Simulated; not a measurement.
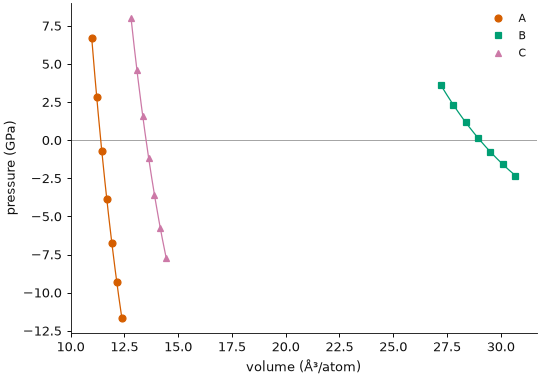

Plotted: pressure against volume, with one curve for each compound, for BAs, BP and CdSe (all in space group F-43m (No. 216)). The labels are replaced by letters.

Method: plane-wave DFT, no spin polarisation; energies at scaled volumes of the given cell, shape and fractions fixed, counted from the fit's minimum, third-order Birch-Murnaghan fit. Level: BLYP with D4.

```json
{"setting": "occupations", "value": "Fermi–Dirac"}
{"setting": "smearing width", "value": "0.05 eV"}
{"setting": "potentials", "value": "built-in PAW"}
{"setting": "wave cutoff", "value": "420 eV"}
{"setting": "density cutoff", "value": "1680 eV"}
```

### Which letter stands for which compound?

A: BP; B: CdSe; C: BAs.

Caveats: the functional was run on potentials made for another functional.

Cost: 3 timed runs behind this (BLYP+D4 equation of state; inputs of 2 atoms) needed 7.2 to 10 s of wall time each, on 2 threads of various AMD EPYC and Intel Xeon processors. The hosts were shared, so the times are rough. The program was a development build.
